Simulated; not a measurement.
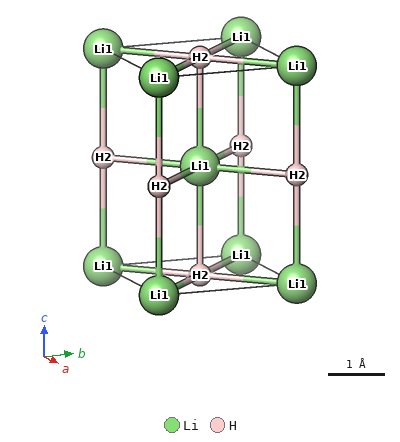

Figure 1. The structure (ball-and-stick view of the cell 2 times as large as that of the calculation, set on its symmetry axes, seen slightly off an axis; atoms are numbered from 1 in the order of the input). Near neighbours in the crystal (not all of them lie inside the picture): Li has 6 H at 1.89 to 2.00 Å; H has 6 Li at 1.89 to 2.00 Å.

# Two runs on LiH

System: LiH (2 atoms in the cell).
Method of run 1: DFT, PBE, plane waves, PAW, no spin polarisation.

The structure derives from an entry of the Crystallography Open Database. The geometry comes from this level: r2scan-rvv10 (a point of a series of strains). Text and figures count atoms from 1; the logs count them from 0 in places.

The input, run 1:
```yaml
crystal:
  lattice:
    - [0.0, 1.8861585274, 1.9984726927]
    - [1.8861585274, 0.0, 1.9984726927]
    - [1.8861585274, 1.8861585274, 0.0]
  atoms:
    - { symbol: Li, position: [0.0, 0.0, 0.0] }
    - { symbol: H, position: [0.5, 0.5, 0.5] }
kpoints:
  mp_grid: { grid: [10, 10, 10] }
  band_path:
    path:
      - [0.0, 0.0, 0.0]
      - [0.5, 0.0, 0.5]
      - [0.625, 0.25, 0.625]
      - [0.375, 0.375, 0.75]
      - [0.5, 0.5, 0.5]
      - [0.5, 0.25, 0.75]
      - [0.0, 0.5, 0.5]
      - [0.5, 0.5, 0.0]
    npoints: 1
hamiltonian:
  xc: pbe
scf:
  occupations: { method: fermi_dirac, width: 0.02 }
  n_extra_bands: 4
output:
  forces: true
  stress: true
  eigenvalues: true
```

Command:
```bash
dft run input.yaml --threads 4 --pin off --max-ram 5529MiB --backend cpu --events-out ev --progress --plain --runs-dir out
```

Hardware: 4 threads of Intel Xeon @ 2.90GHz (Ice Lake), 64 GiB of memory available, shared host.

Output, shortened to warnings, some set-up lines, iterations and results (run 1):
```
Basis set: ecut = 420 eV, 275 PW (Γ), exchange–correlation on 40×40×36 points (8 copies of the dense FFT grid, shifted against one another)
Symmetry: 16 space group operations
k-points: 102 of 1000
Initial density: superposition of atomic densities (neutral atoms: chi_scale 0, normalization atom), corrected by the library's trained network
[...]
SCF iter   1: F=—  HF=-221.352144 eV  |F-HF|=—  |Δ(HF+E_count)|=         —  Δρ=1.21e-3  dr2=9.33e-5  ethr=1.77e-3  ⟨swp⟩=5.3  Hψ=5037  notcnv=0
SCF iter   2: F=—  HF=-221.352209 eV  |F-HF|=—  |Δ(HF+E_count)|=   6.50e-5  Δρ=5.43e-4  dr2=1.77e-5  ethr=2.33e-6  ⟨swp⟩=1.5  Hψ=1485  notcnv=0
SCF iter   3: F=—  HF=-221.352236 eV  |F-HF|=—  |Δ(HF+E_count)|=   2.67e-5  Δρ=6.11e-5  dr2=3.82e-7  ethr=4.43e-7  ⟨swp⟩=2.0  Hψ=715  notcnv=0
SCF iter   4: F=-221.352236 eV  HF=-221.352236 eV  |F-HF|=1.78e-9  |Δ(HF+E_count)|=   5.67e-7  Δρ=8.24e-6  dr2=5.87e-9  ethr=9.56e-9  ⟨swp⟩=2.0  Hψ=714  notcnv=0
SCF iter   5: F=-221.352236 eV  HF=-221.352236 eV  |F-HF|=1.64e-11  |Δ(HF+E_count)|=  6.47e-10  Δρ=5.99e-7  dr2=3.40e-11  ethr=1.47e-10  ⟨swp⟩=1.7  Hψ=691  notcnv=0
SCF iter   6: F=-221.352236 eV  HF=-221.352236 eV  |F-HF|=2.27e-13  |Δ(HF+E_count)|=  2.08e-11  Δρ=4.23e-8  dr2=1.43e-13  ethr=1.00e-12  ⟨swp⟩=1.0  Hψ=1637  notcnv=0
SCF 1 converged in 6 iterations: F = -221.352236 eV  dr2 = 1.43e-13
NSCF: frozen V_eff on 8 k-points
SCF converged after 6 iterations
Free energy (F): -221.352236 eV
Harris-Foulkes:  -221.352236 eV  (|F-HF|=2.27e-13)
Internal energy: -221.352236 eV  (E = F + TS)
E sigma→0 (E₀):  -221.352236 eV
Fermi energy:    2.698914 eV
--- Per-component energies (eV) ---
  E_band       = -87.710756
  E_kinetic    = 37.108426
  E_local      = -120.096968  (includes V_loc(G=0)·N_el)
  E_nonlocal   = -31.585443
  E_hartree    = 33.471841
  E_xc         = -20.648529
  E_vxc        = -26.679256  (∫ρ·V_xc dr)
  E_paw        = -21.598978  (= ΣΔE_a)
  E_vpaw       = -13.399915  (= ΣTr[D̂ρ^β])
  E_aug_tail   = -0.001283  (compensation charges beyond the density's cutoff)
  E_ewald      = -98.001304
  E_smearing   = -0.000000  (= −TS)
  E_closure    = 0.000000  (closes the sum)
  Σ components = -221.352236   (vs F -221.352236, Δ=0.00e0)
--- Forces (eV/Å), atoms counted from 1 ---
  atom   1  Li     0.00000000    -0.00000000     0.00000000
  atom   2  H      0.00000000    -0.00000000     0.00000000
  max |Σ_I F_I| component: 7.40e-31 eV/Å
--- Stress (GPa, compression-positive) ---
        7.718857       0.000000       0.000000
        0.000000       7.718857       0.000000
        0.000000       0.000000       1.798484
  P = ⅓ Tr σ = 5.7454 GPa (57.454 kbar)
```

For run 2 the input was changed thus:
```diff
-  xc: pbe
+  xc: r2scan
-  occupations: { method: fermi_dirac, width: 0.02 }
+  occupations: { method: fixed }
+  write_density: true
+  write_potential: true
+  elf: true
+  volumetric_format: npy
```

What does this change do to the results?

The total energies belong to different methods, so their difference says nothing on which is more stable or more accurate. The gap on the mesh goes from 2.18 to 2.82 eV. The functional changes from PBE to r2SCAN. The number of SCF iterations is the same. The default cutoff goes from 420 to 500 eV with the change. The plane waves at Γ go from 275 to 347.

Output, shortened to warnings, some set-up lines, iterations and results (run 2):
```
Basis set: ecut = 500 eV, 347 PW (Γ), exchange–correlation on 96×96×80 points (64 copies of the dense FFT grid, shifted against one another)
Symmetry: 16 space group operations
k-points: 102 of 1000
Initial density: superposition of atomic densities (neutral atoms: chi_scale 0, normalization atom), corrected by the library's trained network
[...]
SCF iter   1: F=—  HF=-221.935280 eV  |F-HF|=—  |Δ(HF+E_count)|=         —  Δρ=3.68e-3  dr2=1.26e-3  dr2_τ=3.32e-3  ethr=1.77e-3  ⟨swp⟩=4.0  Hψ=4489  notcnv=0  defer=180
SCF iter   2: F=—  HF=-221.976700 eV  |F-HF|=—  |Δ(HF+E_count)|=   4.14e-2  Δρ=3.38e-3  dr2=1.49e-3  dr2_τ=1.14e-5  ethr=3.16e-5  ⟨swp⟩=2.9  Hψ=2007  notcnv=0  defer=198
SCF iter   3: F=—  HF=-221.977298 eV  |F-HF|=—  |Δ(HF+E_count)|=   5.99e-4  Δρ=6.73e-4  dr2=4.99e-5  dr2_τ=1.41e-6  ethr=3.16e-5  ⟨swp⟩=2.2  Hψ=924  notcnv=0  defer=198
SCF iter   4: F=—  HF=-221.977355 eV  |F-HF|=—  |Δ(HF+E_count)|=   5.64e-5  Δρ=1.53e-4  dr2=2.68e-6  dr2_τ=7.17e-8  ethr=1.25e-6  ⟨swp⟩=2.0  Hψ=924  notcnv=0  defer=196
SCF iter   5: F=-221.977357 eV  HF=-221.977357 eV  |F-HF|=1.88e-8  |Δ(HF+E_count)|=   2.13e-6  Δρ=1.43e-5  dr2=1.02e-8  dr2_τ=1.58e-9  ethr=6.71e-8  ⟨swp⟩=2.0  Hψ=714  …
SCF iter   6: F=-221.977357 eV  HF=-221.977357 eV  |F-HF|=5.41e-10  |Δ(HF+E_count)|=   2.06e-8  Δρ=5.52e-6  dr2=3.54e-9  dr2_τ=7.64e-11  ethr=2.55e-10  ⟨swp⟩=6.0  Hψ=3824  …
SCF 1 converged in 6 iterations: F = -221.977357 eV  dr2 = 3.54e-9
NSCF: frozen V_eff on 8 k-points
SCF converged after 6 iterations
Free energy (F): -221.977357 eV
Harris-Foulkes:  -221.977357 eV  (|F-HF|=5.41e-10)
Internal energy: -221.977357 eV  (E = F + TS)
E sigma→0 (E₀):  -221.977357 eV
Fermi energy:    1.297745 eV
--- Per-component energies (eV) ---
  E_band       = -91.510741
  E_kinetic    = 37.405597
  E_local      = -120.413294  (includes V_loc(G=0)·N_el)
  E_nonlocal   = -31.619756
  E_hartree    = 33.605385
  E_xc         = -20.532929
  E_vxc        = -28.783218  (∫ρ·V_xc dr)
  E_paw        = -22.420485  (= ΣΔE_a)
  E_vpaw       = -16.707329  (= ΣTr[D̂ρ^β])
  E_aug_tail   = -0.000570  (compensation charges beyond the density's cutoff)
  E_vtau       = 1.397110  (kinetic-family band-sum trace: ∫τ·v_τ [+ j·A + Jᵃ·Aᵃ] dr)
  E_ewald      = -98.001304
  E_smearing   = -0.000000  (= −TS)
  E_closure    = -0.000000  (closes the sum)
  Σ components = -221.977357   (vs F -221.977357, Δ=0.00e0)
--- Forces (eV/Å), atoms counted from 1 ---
  atom   1  Li     0.00000000     0.00000000    -0.00000000
  atom   2  H      0.00000000     0.00000000     0.00000000
  max |Σ_I F_I| component: 7.89e-31 eV/Å
--- Stress (GPa, compression-positive) ---
        7.647781       0.000000       0.000000
        0.000000       7.647781       0.000000
        0.000000       0.000000       1.708754
  P = ⅓ Tr σ = 5.6681 GPa (56.681 kbar)
```

The two runs side by side:

```csv
quantity,run 1,run 2
outcome,converged,converged
free energy per atom (eV),−110.6761,−110.9887
gap on the mesh (eV),2.18,2.82
pressure (GPa),5.75,5.67
largest force (eV/Å),0.000,0.000
SCF iterations,6,6
irreducible k-points,102,102
plane waves at Γ,275,347
```

Wall time of the runs with 2 atoms in the input: PBE single point, 0.42 s; r2SCAN single point, 0.92 s. They ran on 4 threads of Intel Xeon Platinum 8375C (Ice Lake). The times give a sense of scale, and aren't a controlled comparison. The machines were shared, and the program was a development build.
